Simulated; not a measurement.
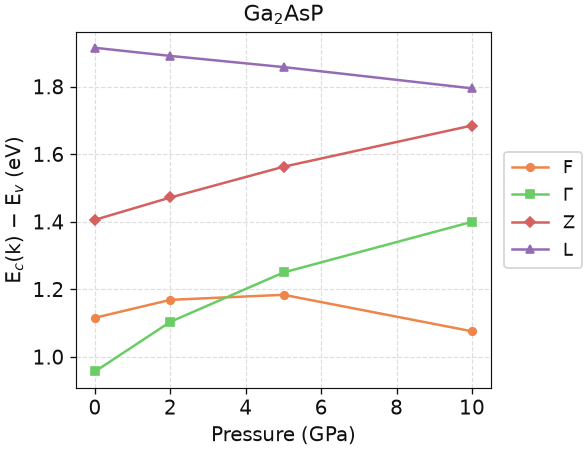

Lowest conduction level at each named k point, counted from the valence-band top at Γ. In reduced coordinates of the cell that was run, F is (0.5, 0.5, 0), Z is (0.5, 0.5, 0.5) and L is (0.5, 0, 0).

System: Ga₂AsP, space group R3m (No. 160), 4 atoms in the primitive cell. Cell and atoms are relaxed at each pressure; at 0 GPa, a = 3.922 Å, c = 19.222 Å (hexagonal axes). PBEsol, built-in PAW, no spin polarisation, no spin-orbit coupling, 8×8×8 k mesh, 420 eV cutoff.

Question: How does each level move from 0 GPa to 10 GPa?

Answer: F goes from 1.12 through a maximum of 1.18 eV near 5 GPa to 1.08 eV, Γ rises by 0.44 eV, Z rises by 0.27 eV and L falls by 0.12 eV.

Question: What are the pressure coefficients?

Answer: Straight lines through the points have slopes of +43 at Γ, +28 at Z and −12 at L (meV per GPa). The points bend away from straight lines by up to 0.04 eV, so these are means over the range. No slope is given for F, where the curve bends too much.

Question: Does the lowest of these conduction levels change place?

Answer: Going by straight lines between the points, the lowest is the one at Γ up to about 3.47 GPa and the one at F beyond. With the valence top at Γ, the lowest of these transitions turns from direct to indirect near 3.47 GPa.

The values:
| pressure | F (eV) | Γ (eV) | Z (eV) | L (eV) | volume (Å³/atom) |
| --- | --- | --- | --- | --- | --- |
| 0 GPa | 1.12 | 0.96 | 1.41 | 1.92 | 21.34 |
| 2 GPa | 1.17 | 1.10 | 1.47 | 1.89 | 20.82 |
| 5 GPa | 1.18 | 1.25 | 1.56 | 1.86 | 20.16 |
| 10 GPa | 1.08 | 1.40 | 1.69 | 1.79 | 19.25 |

Spin-orbit coupling is left out, which matters for As. The PAW data sets were made with another functional. LDA, GGA and most meta-GGA functionals understate gaps. The cell comes from a database of computed structures, and whether it is the stable form of this composition wasn't checked.

Run times: 4 timed runs behind this (PBEsol cell relaxation; inputs of 4 atoms) needed 15 to 19 s of wall time each, on 2 threads of Intel Xeon 6975P-C (Granite Rapids). Launch command: `dft run input.yaml --threads 2 --pin off --max-ram 5632MiB --backend cpu --events-out ev --progress --plain --runs-dir out`. The hosts were shared, so the times are rough. The program was a development build.
